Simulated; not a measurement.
**Band-structure calculation of KCaCl$_{3}$**

The run: band-structure calculation of KCaCl$_{3}$ (Pm-3m, 5 atoms in the cell). Method and program: DFT, r2SCAN+rVV10, plane waves, PAW, no spin polarisation.

The structure derives from a Materials Project entry. The geometry comes from this level: r2scan-rvv10.

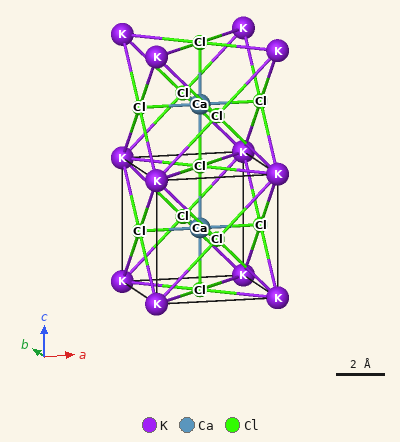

Figure 1. The input geometry (ball-and-stick view of the cell of the calculation, repeated 1 × 1 × 2, seen slightly off an axis).

### Input file
```yaml
crystal:
  lattice:
    - [5.3119527868, 0.0, 0.0]
    - [0.0, 5.3119527868, 0.0]
    - [0.0, 0.0, 5.3119527868]
  atoms:
    - { symbol: K, position: [0.0, 0.0, 0.0] }
    - { symbol: Ca, position: [0.5, 0.5, 0.5] }
    - { symbol: Cl, position: [0.0, 0.5, 0.5] }
    - { symbol: Cl, position: [0.5, 0.0, 0.5] }
    - { symbol: Cl, position: [0.5, 0.5, 0.0] }
kpoints:
  mp_grid: { grid: [6, 6, 6] }
  band_path:
    path: [[0.0, 0.0, 0.0], [0.0, 0.5, 0.0], [0.5, 0.5, 0.0], [0.5, 0.5, 0.5]]
    npoints: 1
hamiltonian:
  xc: r2scan
  dispersion: rvv10
scf:
  occupations: { method: fermi_dirac, width: 0.03 }
  n_extra_bands: 5
output:
  forces: true
  stress: true
  eigenvalues: true
```

Machine: 2 threads of Intel Xeon @ 2.50GHz (Skylake/Cascade Lake), 189 GiB of memory available, shared host.

Run as:
```bash
dft run input.yaml --threads 2 --pin off --max-ram 2211MiB --backend cpu --events-out ev --progress --plain --runs-dir out
```

### Log
```
scf.n_extra_bands = 5 over 20 filled bands (N_el = 40.0): the run solves 25 bands
Engine: dft, x86_64-unknown-linux-gnu
Pseudopotentials: kind: paw
Pseudopotential: K, paw, valence charge 9, recommended cutoff 500 eV (meta_gga), K.paw
Pseudopotential: Ca, paw, valence charge 10, recommended cutoff 500 eV (meta_gga), Ca.paw
Pseudopotential: Cl, paw, valence charge 7, recommended cutoff 500 eV (meta_gga), Cl.paw
Functional definition: r2SCAN+rVV10
  parameter k0 = 0.174
  parameter k1 = 0.065
  parameter a1 = 4.9479
  exchange = r2scan_x(k0 = k0, k1 = k1, a1 = a1)
  correlation = r2scan_c + rvv10(11.95, 0.0093)
Crystal: 5 atoms, lattice volume = 149.887 Å³
Basis set: ecut = 500 eV, 3791 PW (Γ), exchange–correlation on 180×180×180 points (64 copies of the dense FFT grid, shifted against one another)
Bands: 25, of which v1, the nominal top of the filled ones, is band 20 counted from 1 (19 counted from 0)
Symmetry: 48 space group operations
Space group: Pm-3m (ITA 221), of the structure as read, at distance tolerance 5.3e-5 Å
k-points: 20 of 216
Non-local potential: K, projectors of the file, l = 0: 3, l = 1: 2, l = 2: 2
Non-local potential: Ca, projectors of the file, l = 0: 3, l = 1: 2, l = 2: 2
Non-local potential: Cl, projectors of the file, l = 0: 2, l = 1: 2, l = 2: 2
PAW form: soft (Blöchl's): semilocal exchange-correlation on the pseudo side does not see the compensation charge
rVV10 density: all electrons in the spheres
PAW frozen core: K, regenerated for the run's functional (the file was generated under x = pbe(κ = 0.804, μ = 0.2195149727645171), c = pbe(β = 0.06672455060314922))
PAW frozen core: Ca, regenerated for the run's functional (the file was generated under x = pbe(κ = 0.804, μ = 0.2195149727645171), c = pbe(β = 0.06672455060314922))
PAW frozen core: Cl, regenerated for the run's functional (the file was generated under x = pbe(κ = 0.804, μ = 0.2195149727645171), c = pbe(β = 0.06672455060314922))
PAW one-centre angular grid: K, 302 points (default); XC on 160 Gauss nodes
PAW one-centre angular grid: Ca, 302 points (default); XC on 160 Gauss nodes
PAW one-centre angular grid: Cl, 302 points (default); XC on 160 Gauss nodes
Initial density: superposition of atomic densities (neutral atoms: chi_scale 0, normalization atom), corrected by the library's trained network
Initial wavefunctions: pseudopotential atomic-orbital guess
Functional: x = r2scan, c = r2scan + rvv10(b = 11.95, C = 0.0093); τ floored in thin density (d = 2e-4 eV/Å³)
SCF iter   1: F=—  HF=-6623.796027 eV  |F-HF|=—  |Δ(HF+E_count)|=         —  Δρ=4.59e-3  dr2=2.27e-2  dr2_τ=7.96e-3  ethr=1.77e-3  ⟨swp⟩=10.7  Hψ=3131  notcnv=0
preconditioner: auto → Resta (q_TF=auto, 2.189 Å⁻¹)  ε∞=2.6  [insulator: Δε(μ)=5.445 eV  Ē_g=13.193 eV  σ=0.030 eV  W_gap=1.00  n_scr=26 (ndim 8)  ℏωp=16.6 eV  f_vac=0.073  D(μ)=0.00/eV (n_scr^D=0)  ε∞_Penn≈2.6]
SCF iter   2: F=—  HF=-6623.855881 eV  |F-HF|=—  |Δ(HF+E_count)|=   5.99e-2  Δρ=2.13e-3  dr2=4.59e-3  dr2_τ=1.77e-4  ethr=5.67e-5  ⟨swp⟩=2.9  Hψ=1180  notcnv=0  defer=20
SCF iter   3: F=—  HF=-6623.854692 eV  |F-HF|=—  |Δ(HF+E_count)|=   1.19e-3  Δρ=3.56e-4  dr2=1.45e-4  dr2_τ=2.18e-5  ethr=1.15e-5  ⟨swp⟩=2.3  Hψ=944  notcnv=0  defer=20
SCF iter   4: F=—  HF=-6623.854714 eV  |F-HF|=—  |Δ(HF+E_count)|=   2.21e-5  Δρ=4.79e-5  dr2=4.30e-6  dr2_τ=1.07e-6  ethr=3.63e-7  ⟨swp⟩=2.5  Hψ=887  notcnv=0  defer=20
SCF iter   5: F=—  HF=-6623.854606 eV  |F-HF|=—  |Δ(HF+E_count)|=   1.08e-4  Δρ=1.24e-5  dr2=2.06e-7  dr2_τ=1.80e-8  ethr=1.08e-8  ⟨swp⟩=3.0  Hψ=920  notcnv=0  defer=19
SCF iter   6: F=-6623.854606 eV  HF=-6623.854606 eV  |F-HF|=6.03e-9  |Δ(HF+E_count)|=   1.54e-7  Δρ=1.91e-6  dr2=5.02e-9  dr2_τ=5.85e-10  ethr=2.50e-10  ⟨swp⟩=9.8  Hψ=2176  notcnv=0
SCF 1 converged in 6 iterations: F = -6623.854606 eV  dr2 = 5.02e-9
  greatest PAW one-centre occupation: 0.995 electrons in one spin orbital (limit 2), on the Ca atom at site 1 (counted from 0), in its partial waves of l = 0
NSCF: frozen V_eff on 4 k-points
SCF converged after 6 iterations
Free energy (F): -6623.854606 eV
Harris-Foulkes:  -6623.854606 eV  (|F-HF|=6.03e-9)
Internal energy: -6623.854606 eV  (E = F + TS)
E sigma→0 (E₀):  -6623.854606 eV
Fermi energy:    3.830112 eV
--- Per-component energies (eV) ---
  E_band       = -382.318143
  E_kinetic    = 1015.737720
  E_local      = -2303.831928  (includes V_loc(G=0)·N_el)
  E_nonlocal   = 160.265685
  E_hartree    = 779.734043
  E_xc         = -581.447314
  E_vxc        = -786.493108  (∫ρ·V_xc dr)
  E_paw        = -3651.267022  (= ΣΔE_a)
  E_vpaw       = -72.259551  (= ΣTr[D̂ρ^β])
  E_aug_tail   = 0.000074  (compensation charges beyond the density's cutoff)
  E_vtau       = 44.793799  (kinetic-family band-sum trace: ∫τ·v_τ [+ j·A + Jᵃ·Aᵃ] dr)
  E_ewald      = -2042.219795
  E_core_change = -0.826071  (= ΣΔE_core)
  E_smearing   = -0.000000  (= −TS)
  E_closure    = 0.000000  (closes the sum)
  Σ components = -6623.854606   (vs F -6623.854606, Δ=0.00e0)
--- Forces (eV/Å), atoms counted from 1 ---
  atom   1  K     -0.00000000    -0.00000000    -0.00000000
  atom   2  Ca     0.00000000    -0.00000000     0.00000000
  atom   3  Cl     0.00000000     0.00000000     0.00000000
  atom   4  Cl     0.00000000    -0.00000000     0.00000000
  atom   5  Cl     0.00000000    -0.00000000     0.00000000
  max |Σ_I F_I| component: 6.67e-29 eV/Å
--- Stress (GPa, compression-positive) ---
        0.042463       0.000000       0.000000
        0.000000       0.042463       0.000000
        0.000000      -0.000000       0.042463
  P = ⅓ Tr σ = 0.0425 GPa (0.425 kbar)
--- Band table (eV; the first three rows and the last of 20) ---
  k-point 0: bands = ["-38.2502", "-28.2047", "-18.4530", "-18.4530", "-18.4530", "-12.4701", "-12.0662", "-12.0662", "-10.8934", "-10.8934", "-10.8934", "-0.6559", "-0.6559", "-0.6559", "0.4904", "0.4904", "0.4904", "0.7668", "0.7668", "0.7668", "6.5130", "7.3028", "7.3028", "7.3028", "8.6499"]
  k-point 1: bands = ["-38.2502", "-28.2047", "-18.4667", "-18.4529", "-18.4529", "-12.4371", "-12.0652", "-12.0550", "-10.8930", "-10.8930", "-10.8869", "-0.7070", "-0.6153", "-0.6153", "0.4307", "0.4307", "0.4516", "0.5198", "0.7249", "0.7249", "6.8180", "7.3454", "7.5591", "7.5591", "8.7752"]
  k-point 2: bands = ["-38.2500", "-28.2046", "-18.4936", "-18.4526", "-18.4526", "-12.3816", "-12.0630", "-12.0207", "-10.8923", "-10.8923", "-10.8741", "-0.8090", "-0.5106", "-0.5106", "0.0803", "0.2607", "0.2607", "0.3766", "0.6747", "0.6747", "7.4375", "7.5700", "8.1563", "8.1563", "8.8984"]
  k-point 19: bands = ["-38.2494", "-28.2041", "-18.5055", "-18.5055", "-18.5055", "-11.9868", "-11.9868", "-11.9868", "-10.9018", "-10.9018", "-10.9018", "-1.6779", "-0.6992", "-0.6992", "-0.6992", "-0.3979", "-0.3979", "1.0630", "1.0630", "1.0630", "8.0923", "9.1843", "9.1843", "9.1843", "9.5107"]
```

### File bands.tsv
```
# k_distance	band_0	band_1	band_2	band_3	band_4	band_5	band_6	band_7	band_8	band_9	band_10	band_11	band_12	band_13	band_14	band_15	band_16	band_17	band_18	band_19	band_20	band_21	band_22	band_23	band_24
# fermi_ev = 3.830112
# lock_threshold_ev = 1e-6
# [0, 0, 0] at k_distance = 0.000000
# [0, 0.5, 0] at k_distance = 0.591420
# [0.5, 0.5, 0] at k_distance = 1.182839
# [0.5, 0.5, 0.5] at k_distance = 1.774259
# levels_relative_to = fermi_ev
# free_energy_ev = -6623.854606
# largest_residual_norms_ev = 2.423e-4 2.505e-4 3.312e-4 3.872e-4 3.799e-4 7.708e-4 9.065e-4 1.067e-3 3.513e-4 3.696e-4 3.735e-4 1.610e-3 1.907e-3 2.006e-3 1.944e-3 5.032e-4 7.800e-4 1.160e-3 1.510e-3 1.613e-3 4.862e-4 7.662e-4 1.010e-3 2.078e-3 7.443e-4
0.000000	-42.080352	-32.034831	-22.283150	-22.283150	-22.283150	-16.300166	-15.896346	-15.896346	-14.723540	-14.723540	-14.723540	-4.485989	-4.485989	-4.485989	-3.339751	-3.339751	-3.339751	-3.063347	-3.063347	-3.063347	2.682871	3.472706	3.472706	3.472706	4.819746
0.591420	-42.080061	-32.034623	-22.336989	-22.282568	-22.282568	-16.189972	-15.892050	-15.826823	-14.721986	-14.721986	-14.698094	-4.691176	-4.265242	-4.265242	-3.947641	-3.684698	-3.684698	-3.489914	-3.170601	-3.170601	3.657562	4.555181	4.653632	4.702261	4.702261
1.182839	-42.079774	-32.034427	-22.336362	-22.336362	-22.281995	-16.029065	-15.837332	-15.837332	-14.720383	-14.710169	-14.710169	-5.111258	-4.629275	-4.235668	-3.924249	-3.706686	-3.706686	-3.662253	-3.662253	-2.778650	4.774883	4.774883	5.295293	5.330749	5.835716
1.774259	-42.079479	-32.034236	-22.335648	-22.335648	-22.335648	-15.816890	-15.816890	-15.816890	-14.731893	-14.731893	-14.731893	-5.508042	-4.529351	-4.529351	-4.529351	-4.228005	-4.228005	-2.767162	-2.767162	-2.767162	4.262231	5.354187	5.354187	5.354187	5.680545
```

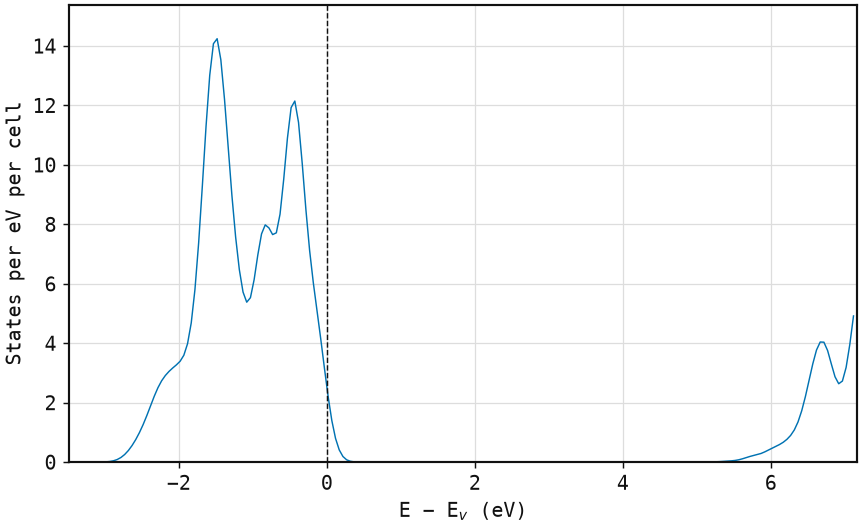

Figure 2. Density of states (the curve is built from the levels of the k mesh with Gaussians 0.3 eV wide, which also blur the band edges), with energies from the valence-band top. There is a gap of 5.45 eV on the k-point mesh. Small ripples come from the finite k-point mesh.

### Results in brief

| quantity | value |
| --- | --- |
| outcome | converged |
| space group (tolerance 0.01 Å) | Pm-3m (221) |
| electrons treated | 40 |
| free energy | −6623.8546 eV |
| Fermi energy | 3.830 eV |
| gap on the k-point mesh | 5.45 eV |
| pressure | 0.04 GPa |
| largest force (length of the vector) | under 0.001 eV/Å |
| wall time | 22 s (CPU time 41 s) |
| peak memory | 0.87 GiB |
